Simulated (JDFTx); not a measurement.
Geometry relaxation, with input and output: CaRu₂P₂ (part 3 of 3)

The same run, continued: CaRu₂P₂ (I4/mmm, 5 atoms in the cell); Kohn-Sham DFT of a periodic cell, PBEsol, PseudoDojo-SR-PBEsol-0.4.1-standard, no spin polarisation (JDFTx 1.7.0 (patched build)); cutoff 1142.88 eV, 4×4×4 k-mesh, fermi-dirac of 0.05 eV. The structure derives from a Materials Project entry.

Geometry of the input (Å; fractional positions):
```
-2.0233  2.0233  4.9637
2.0233  -2.0233  4.9637
2.0233  2.0233  -4.9637
Ru 0.2500  0.7500  0.5000
Ru 0.7500  0.2500  0.5000
Ca 0.0000  0.0000  0.0000
P  0.3643  0.3643  0.0000
P  0.6357  0.6357  0.0000
```

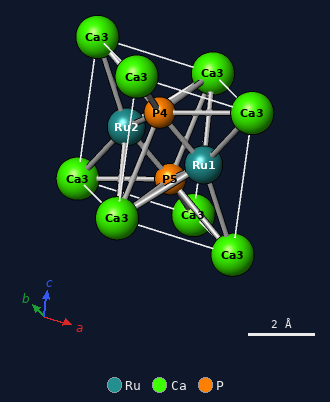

Fig. 1: The geometry at step 5 of the log (ball-and-stick view of the reduced cell, seen slightly off an axis; atoms are numbered from 1 in the order of the input).

## What the program printed, continued
```
-------- Electronic minimization -----------
Will mix electronic density at each iteration.
	FillingsUpdate:  mu: +0.560511505  nElectrons: 52.000000
	FillingsUpdate:  mu: +0.560824665  nElectrons: 52.000000
SCF: Cycle:  0   F: -240.838660348513685   dF: -7.233e-07   |Residual|: 2.557e-04   |deigs|: 1.085e-05
	FillingsUpdate:  mu: +0.560854851  nElectrons: 52.000000
SCF: Cycle:  1   F: -240.838660679764416   dF: -3.313e-07   |Residual|: 1.407e-04   |deigs|: 5.498e-05
	FillingsUpdate:  mu: +0.560846435  nElectrons: 52.000000
[... 3 further cycles ...]
SCF: Cycle:  5   F: -240.838660719302624   dF: -6.076e-10   |Residual|: 7.258e-06   |deigs|: 9.661e-06
	FillingsUpdate:  mu: +0.560846300  nElectrons: 52.000000
SCF: Cycle:  6   F: -240.838660719581014   dF: -2.784e-10   |Residual|: 2.635e-06   |deigs|: 1.078e-05
SCF: Converged (|Delta E|<1.000000e-09 for 2 iters).

Setting wave functions to eigenvectors of Hamiltonian
# Lattice vectors:
R =
[     -3.80989      3.80989      3.80989  ]
[      3.80989     -3.80989      3.80989  ]
[       9.0949       9.0949      -9.0949  ]
unit cell volume = 528.059

# Strain tensor in Cartesian coordinates:
[  -0.00355386            0            0  ]
[            0  -0.00355386            0  ]
[            0            0   -0.0303925  ]

# Stress tensor in Cartesian coordinates [Eh/a0^3]:
[  1.51363e-06            0            0  ]
[            0  1.51363e-06            0  ]
[            0            0  2.22444e-06  ]

# Ionic positions in lattice coordinates:
ion Ru   0.250000000000000   0.750000000000000   0.500000000000000 1
ion Ru   0.750000000000000   0.250000000000000   0.500000000000000 1
ion Ca  -0.000000000000000  -0.000000000000000  -0.000000000000000 1
ion P   0.369333258495592   0.369333258495592  -0.000000000000000 1
ion P   0.630666741504408   0.630666741504408   0.000000000000000 1

# Forces in Cartesian coordinates:
force Ru   0.000000000000000  -0.000000000000000   0.000000000000000 1
force Ru  -0.000000000000000  -0.000000000000000  -0.000000000000000 1
force Ca   0.000000000000000   0.000000000000000  -0.000000000000000 1
force P   0.000000000000001   0.000000000000001   0.000062526707961 1
force P  -0.000000000000000  -0.000000000000001  -0.000062526707961 1

# Energy components:
   Eewald =     -176.1049770500378315
       EH =       59.9269474056615579
     Eloc =     -197.6070550588875392
      Enl =       20.3893821967554132
      Exc =      -45.6027963678662331
 Exc_core =       13.8739082935563509
       KE =       84.2866027589749933
-------------------------------------
     Etot =     -240.8379878218432850
       TS =        0.0006728977377367
-------------------------------------
        F =     -240.8386607195810143

LatticeMinimize: Iter:   8  F: -240.838660719581014  |grad|_K:  2.179e-04  alpha:  1.000e+00  linmin: -1.413e-01

#--- Lowdin population analysis ---
# oxidation-state Ru -0.205 -0.205
# oxidation-state Ca +1.566
# oxidation-state P -0.141 -0.141

-------- Electronic minimization -----------
Will mix electronic density at each iteration.
	FillingsUpdate:  mu: +0.560846300  nElectrons: 52.000000
	FillingsUpdate:  mu: +0.561048040  nElectrons: 52.000000
SCF: Cycle:  0   F: -240.838660927599506   dF: -1.940e-07   |Residual|: 5.464e-05   |deigs|: 6.137e-06
	FillingsUpdate:  mu: +0.561051334  nElectrons: 52.000000
SCF: Cycle:  1   F: -240.838660939890616   dF: -1.229e-08   |Residual|: 2.510e-05   |deigs|: 8.972e-06
	FillingsUpdate:  mu: +0.561052099  nElectrons: 52.000000
SCF: Cycle:  2   F: -240.838660942808190   dF: -2.918e-09   |Residual|: 7.209e-06   |deigs|: 6.418e-06
	FillingsUpdate:  mu: +0.561052676  nElectrons: 52.000000
SCF: Cycle:  3   F: -240.838660943541157   dF: -7.330e-10   |Residual|: 3.899e-06   |deigs|: 8.273e-06
	FillingsUpdate:  mu: +0.561052839  nElectrons: 52.000000
SCF: Cycle:  4   F: -240.838660943871702   dF: -3.305e-10   |Residual|: 1.210e-06   |deigs|: 9.562e-06
SCF: Converged (|Delta E|<1.000000e-09 for 2 iters).

Setting wave functions to eigenvectors of Hamiltonian
# Lattice vectors:
R =
[      -3.8096       3.8096       3.8096  ]
[       3.8096      -3.8096       3.8096  ]
[      9.09353      9.09353     -9.09353  ]
unit cell volume = 527.9

# Strain tensor in Cartesian coordinates:
[  -0.00362906            0            0  ]
[            0  -0.00362906            0  ]
[            0            0    -0.030538  ]

# Stress tensor in Cartesian coordinates [Eh/a0^3]:
[ -2.42111e-08            0            0  ]
[            0 -2.42111e-08            0  ]
[            0            0  8.94984e-07  ]

# Ionic positions in lattice coordinates:
ion Ru   0.250000000000000   0.750000000000000   0.500000000000000 1
ion Ru   0.750000000000000   0.250000000000000   0.500000000000000 1
ion Ca  -0.000000000000000  -0.000000000000000  -0.000000000000000 1
ion P   0.369345216486610   0.369345216486610  -0.000000000000000 1
ion P   0.630654783513391   0.630654783513391   0.000000000000000 1

# Forces in Cartesian coordinates:
force Ru  -0.000000000000000  -0.000000000000000  -0.000000000000000 1
force Ru   0.000000000000000   0.000000000000000   0.000000000000000 1
force Ca   0.000000000000000   0.000000000000000   0.000000000000000 1
force P  -0.000000000000002  -0.000000000000001   0.000100314139119 1
force P  -0.000000000000001   0.000000000000000  -0.000100314139120 1

# Energy components:
   Eewald =     -176.1267975400583907
       EH =       59.9150014502151151
     Eloc =     -197.5743451595575380
      Enl =       20.3894924597935407
      Exc =      -45.6034093986723477
 Exc_core =       13.8739082991939906
       KE =       84.2881615487750508
-------------------------------------
     Etot =     -240.8379883403105737
       TS =        0.0006726035611379
-------------------------------------
        F =     -240.8386609438717016

LatticeMinimize: Iter:   9  F: -240.838660943871702  |grad|_K:  1.532e-04  alpha:  1.000e+00  linmin: -6.363e-01

#--- Lowdin population analysis ---
# oxidation-state Ru -0.205 -0.205
# oxidation-state Ca +1.566
# oxidation-state P -0.141 -0.141

-------- Electronic minimization -----------
Will mix electronic density at each iteration.
	FillingsUpdate:  mu: +0.561052839  nElectrons: 52.000000
	FillingsUpdate:  mu: +0.561260537  nElectrons: 52.000000
SCF: Cycle:  0   F: -240.838660985739978   dF: -3.123e-07   |Residual|: 8.149e-05   |deigs|: 5.576e-06
	FillingsUpdate:  mu: +0.561258570  nElectrons: 52.000000
SCF: Cycle:  1   F: -240.838661013816051   dF: -2.808e-08   |Residual|: 4.683e-05   |deigs|: 8.168e-06
	FillingsUpdate:  mu: +0.561262094  nElectrons: 52.000000
[... 2 further cycles ...]
SCF: Cycle:  4   F: -240.838661021525411   dF: -5.357e-10   |Residual|: 3.084e-06   |deigs|: 8.013e-06
	FillingsUpdate:  mu: +0.561262482  nElectrons: 52.000000
SCF: Cycle:  5   F: -240.838661021828841   dF: -3.034e-10   |Residual|: 1.489e-06   |deigs|: 9.315e-06
SCF: Converged (|Delta E|<1.000000e-09 for 2 iters).

Setting wave functions to eigenvectors of Hamiltonian
# Lattice vectors:
R =
[     -3.80939      3.80939      3.80939  ]
[      3.80939     -3.80939      3.80939  ]
[      9.09178      9.09178     -9.09178  ]
unit cell volume = 527.74

# Strain tensor in Cartesian coordinates:
[  -0.00368424            0            0  ]
[            0  -0.00368424            0  ]
[            0            0   -0.0307248  ]

# Stress tensor in Cartesian coordinates [Eh/a0^3]:
[ -1.21803e-06            0            0  ]
[            0 -1.21803e-06            0  ]
[            0            0 -3.81966e-07  ]

# Ionic positions in lattice coordinates:
ion Ru   0.250000000000000   0.750000000000000   0.500000000000000 1
ion Ru   0.750000000000000   0.250000000000000   0.500000000000000 1
ion Ca  -0.000000000000000  -0.000000000000000  -0.000000000000000 1
ion P   0.369368919907953   0.369368919907953  -0.000000000000000 1
ion P   0.630631080092047   0.630631080092047   0.000000000000000 1

# Forces in Cartesian coordinates:
force Ru   0.000000000000000   0.000000000000000   0.000000000000000 1
force Ru  -0.000000000000000   0.000000000000000   0.000000000000000 1
force Ca   0.000000000000000   0.000000000000000   0.000000000000000 1
force P   0.000000000000001   0.000000000000000   0.000101018662952 1
force P   0.000000000000002   0.000000000000000  -0.000101018662952 1

# Energy components:
   Eewald =     -176.1525123475495036
       EH =       59.8994005268674385
     Eloc =     -197.5339253725331616
      Enl =       20.3895537600709744
      Exc =      -45.6039542762566015
 Exc_core =       13.8739083038050950
       KE =       84.2895405911789339
-------------------------------------
     Etot =     -240.8379888144168604
       TS =        0.0006722074119786
-------------------------------------
        F =     -240.8386610218288411

LatticeMinimize: Iter:  10  F: -240.838661021828841  |grad|_K:  1.826e-04  alpha:  1.000e+00  linmin:  3.778e-02
LatticeMinimize: Converged (|Delta F|<1.000000e-06 for 2 iters).

#--- Lowdin population analysis ---
# oxidation-state Ru -0.205 -0.205
# oxidation-state Ca +1.566
# oxidation-state P -0.141 -0.141

Dumping 'run.eigStats' ...
	eMin: -2.108284 at state 0 ( [ +0.000000 +0.000000 +0.000000 ] spin 0 )
	HOMO: +0.560780 at state 4 ( [ +0.000000 +0.250000 +0.250000 ] spin 0 )
	mu  : +0.561262
	LUMO: +0.568004 at state 12 ( [ +0.500000 +0.500000 +0.500000 ] spin 0 )
	eMax: +0.795546 at state 0 ( [ +0.000000 +0.000000 +0.000000 ] spin 0 )
	HOMO-LUMO gap: +0.007224
	Optical gap  : +0.014555 at state 12 ( [ +0.500000 +0.500000 +0.500000 ] spin 0 )
Done!
```

## Trajectory as extended XYZ (Å, eV, eV/Å), 11 frames, from step=0 to step=10
```
5
Lattice="-2.0233 2.0233 4.9637 2.0233 -2.0233 4.9637 2.0233 2.0233 -4.9637" Properties=species:S:1:pos:R:3:forces:R:3 step=0 energy=-6553.51103
Ru    2.0233    0.0000    2.4818    0.0000   0.0000   0.0000
Ru    0.0000    2.0233    2.4818    0.0000   0.0000   0.0000
Ca    0.0000    0.0000    0.0000    0.0000   0.0000   0.0000
P     0.0000    0.0000    3.6164    0.0000   0.0000   0.1893
P     0.0000    0.0000    6.3109    0.0000   0.0000  -0.1893
5
Lattice="-2.0191 2.0191 4.9516 2.0191 -2.0191 4.9516 2.0191 2.0191 -4.9516" Properties=species:S:1:pos:R:3:forces:R:3 step=1 energy=-6553.52096
Ru    2.0191    0.0000    2.4758    0.0000   0.0000   0.0000
Ru    0.0000    2.0191    2.4758    0.0000   0.0000   0.0000
Ca    0.0000    0.0000    0.0000    0.0000   0.0000   0.0000
P     0.0000    0.0000    3.6135    0.0000   0.0000   0.1910
P     0.0000    0.0000    6.2898    0.0000   0.0000  -0.1910
5
Lattice="-2.0116 2.0116 4.9108 2.0116 -2.0116 4.9108 2.0116 2.0116 -4.9108" Properties=species:S:1:pos:R:3:forces:R:3 step=2 energy=-6553.54013
Ru    2.0116    0.0000    2.4554    0.0000   0.0000   0.0000
Ru    0.0000    2.0116    2.4554    0.0000   0.0000   0.0000
Ca    0.0000    0.0000    0.0000    0.0000   0.0000   0.0000
P     0.0000    0.0000    3.6073    0.0000   0.0000   0.0417
P     0.0000    0.0000    6.2143    0.0000   0.0000  -0.0417
5
Lattice="-2.0123 2.0123 4.8674 2.0123 -2.0123 4.8674 2.0123 2.0123 -4.8674" Properties=species:S:1:pos:R:3:forces:R:3 step=3 energy=-6553.54850
Ru    2.0123    0.0000    2.4337    0.0000   0.0000   0.0000
Ru    0.0000    2.0123    2.4337    0.0000   0.0000   0.0000
Ca    0.0000    0.0000    0.0000    0.0000   0.0000   0.0000
P     0.0000    0.0000    3.5806    0.0000   0.0000   0.1105
P     0.0000    0.0000    6.1542    0.0000   0.0000  -0.1105
5
Lattice="-2.0197 2.0197 4.8163 2.0197 -2.0197 4.8163 2.0197 2.0197 -4.8163" Properties=species:S:1:pos:R:3:forces:R:3 step=4 energy=-6553.55208
Ru    2.0197    0.0000    2.4082    0.0000   0.0000   0.0000
Ru    0.0000    2.0197    2.4082    0.0000   0.0000   0.0000
Ca    0.0000    0.0000    0.0000    0.0000   0.0000   0.0000
P     0.0000    0.0000    3.5619    0.0000   0.0000  -0.1238
P     0.0000    0.0000    6.0707    0.0000   0.0000   0.1238
5
Lattice="-2.0151 2.0151 4.8252 2.0151 -2.0151 4.8252 2.0151 2.0151 -4.8252" Properties=species:S:1:pos:R:3:forces:R:3 step=5 energy=-6553.55331
Ru    2.0151    0.0000    2.4126    0.0000   0.0000   0.0000
Ru    0.0000    2.0151    2.4126    0.0000   0.0000   0.0000
Ca    0.0000    0.0000    0.0000    0.0000   0.0000   0.0000
P     0.0000    0.0000    3.5593    0.0000   0.0000   0.0603
P     0.0000    0.0000    6.0911    0.0000   0.0000  -0.0603
5
Lattice="-2.0150 2.0150 4.8179 2.0150 -2.0150 4.8179 2.0150 2.0150 -4.8179" Properties=species:S:1:pos:R:3:forces:R:3 step=6 energy=-6553.55365
Ru    2.0150    0.0000    2.4090    0.0000   0.0000   0.0000
Ru    0.0000    2.0150    2.4090    0.0000   0.0000   0.0000
Ca    0.0000    0.0000    0.0000    0.0000   0.0000   0.0000
P     0.0000    0.0000    3.5565    0.0000   0.0000   0.0397
P     0.0000    0.0000    6.0794    0.0000   0.0000  -0.0397
5
Lattice="-2.0166 2.0166 4.8128 2.0166 -2.0166 4.8128 2.0166 2.0166 -4.8128" Properties=species:S:1:pos:R:3:forces:R:3 step=7 energy=-6553.55379
Ru    2.0166    0.0000    2.4064    0.0000   0.0000   0.0000
Ru    0.0000    2.0166    2.4064    0.0000   0.0000   0.0000
Ca    0.0000    0.0000    0.0000    0.0000   0.0000   0.0000
P     0.0000    0.0000    3.5555    0.0000   0.0000  -0.0103
P     0.0000    0.0000    6.0701    0.0000   0.0000   0.0103
5
Lattice="-2.0161 2.0161 4.8128 2.0161 -2.0161 4.8128 2.0161 2.0161 -4.8128" Properties=species:S:1:pos:R:3:forces:R:3 step=8 energy=-6553.55382
Ru    2.0161    0.0000    2.4064    0.0000   0.0000   0.0000
Ru    0.0000    2.0161    2.4064    0.0000   0.0000   0.0000
Ca    0.0000    0.0000    0.0000    0.0000   0.0000   0.0000
P     0.0000    0.0000    3.5551    0.0000   0.0000   0.0032
P     0.0000    0.0000    6.0706    0.0000   0.0000  -0.0032
5
Lattice="-2.0160 2.0160 4.8121 2.0160 -2.0160 4.8121 2.0160 2.0160 -4.8121" Properties=species:S:1:pos:R:3:forces:R:3 step=9 energy=-6553.55383
Ru    2.0160    0.0000    2.4060    0.0000   0.0000   0.0000
Ru    0.0000    2.0160    2.4060    0.0000   0.0000   0.0000
Ca    0.0000    0.0000    0.0000    0.0000   0.0000   0.0000
P     0.0000    0.0000    3.5546    0.0000   0.0000   0.0052
P     0.0000    0.0000    6.0695    0.0000   0.0000  -0.0052
5
Lattice="-2.0158 2.0158 4.8112 2.0158 -2.0158 4.8112 2.0158 2.0158 -4.8112" Properties=species:S:1:pos:R:3:forces:R:3 step=10 energy=-6553.55383
Ru    2.0158    0.0000    2.4056    0.0000   0.0000   0.0000
Ru    0.0000    2.0158    2.4056    0.0000   0.0000   0.0000
Ca    0.0000    0.0000    0.0000    0.0000   0.0000   0.0000
P     0.0000    0.0000    3.5542    0.0000   0.0000   0.0052
P     0.0000    0.0000    6.0681    0.0000   0.0000  -0.0052
```

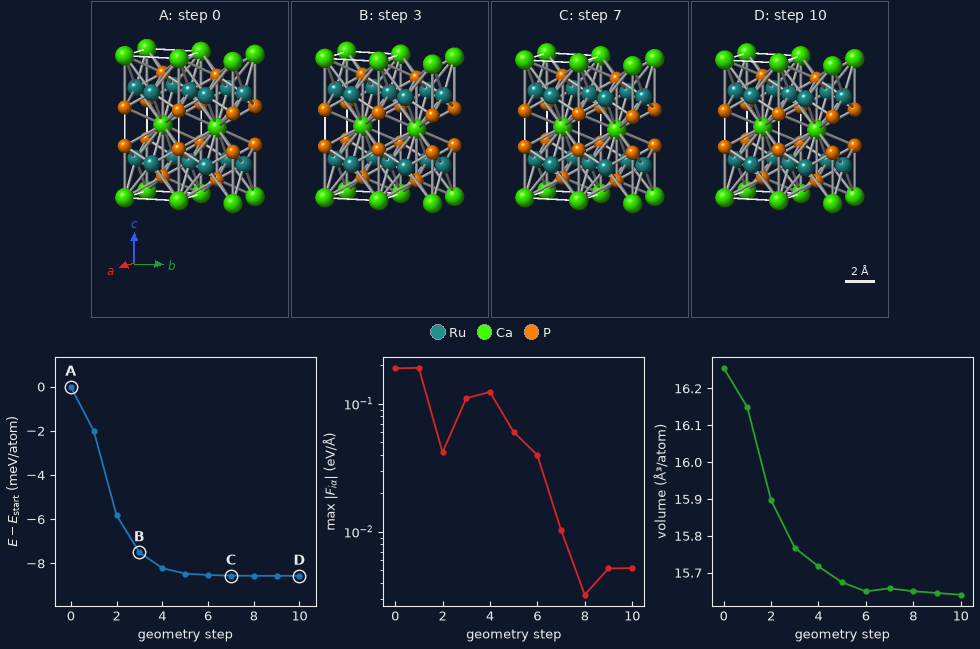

Fig. 2: Frames of the relaxation (ball-and-stick view of the cell 2 times as large as that of the calculation, set on its symmetry axes, repeated 1 × 2 × 1, seen slightly off an axis) above the curves, on which the letters mark them (steps are counted from 0).

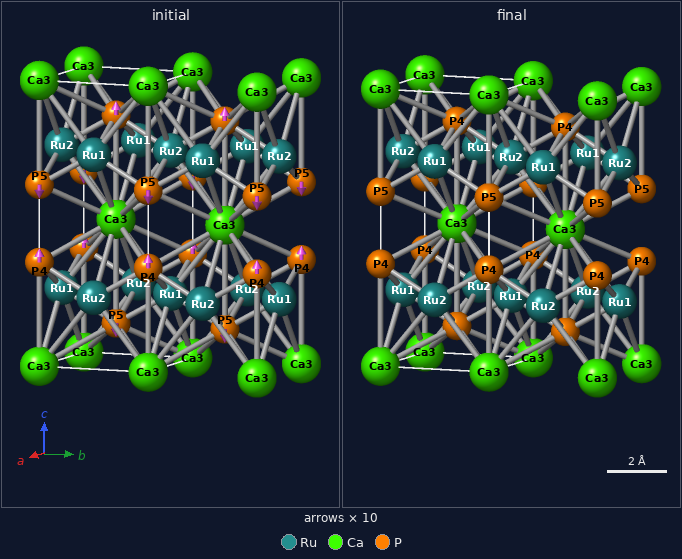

Fig. 3: Before (left) and after (right) the relaxation, at one scale (ball-and-stick view of the cell 2 times as large as that of the calculation, set on its symmetry axes, repeated 1 × 2 × 1, seen slightly off an axis). The pink arrows give the displacements (without the part carried along by the change of the cell), magnified 10 times. The energy falls by 8.6 meV per atom in 10 geometry steps. Largest force component: 0.19 eV/Å at the start, 0.0052 eV/Å at the end. The largest moves relative to the cell, 0.049 Å, are those of P4 and P5. Ru and Ca stay in place. The volume changes by −3.8 %, with a = b 4.047 → 4.032 Å (−0.4 %), c 9.927 → 9.622 Å (−3.1 %). Among the contacts that change: Ru1–Ca3 3.202 → 3.139 Å, Ca3–P4 3.616 → 3.554 Å. The space group stays I4/mmm (No. 139). (Atoms are counted from 1 in the order of the input.)

## Results in brief

| quantity | value |
| --- | --- |
| outcome | converged |
| space group (tolerance 0.01 Å) | I4/mmm (139) |
| electrons treated | 52 |
| free energy | −6553.5538 eV |
| Fermi energy | 15.273 eV |
| gap on the k-point mesh | none (metallic) |
| pressure | 0.03 GPa |
| final volume | 78.20 Å³ |
| largest force (length of the vector) at the end | 0.005 eV/Å |
| final cell | a = 5.592 Å, b = 5.592 Å, c = 5.592 Å, α = 137.74°, β = 137.74°, γ = 61.30° |

## Remarks

Points of doubt noted for this run: coarse mesh. The k-point mesh may be coarse for a cell of this size, so the results may not be converged.

Hardware: one thread of Intel Xeon Platinum 8488C (Sapphire Rapids). The host was shared with other jobs.
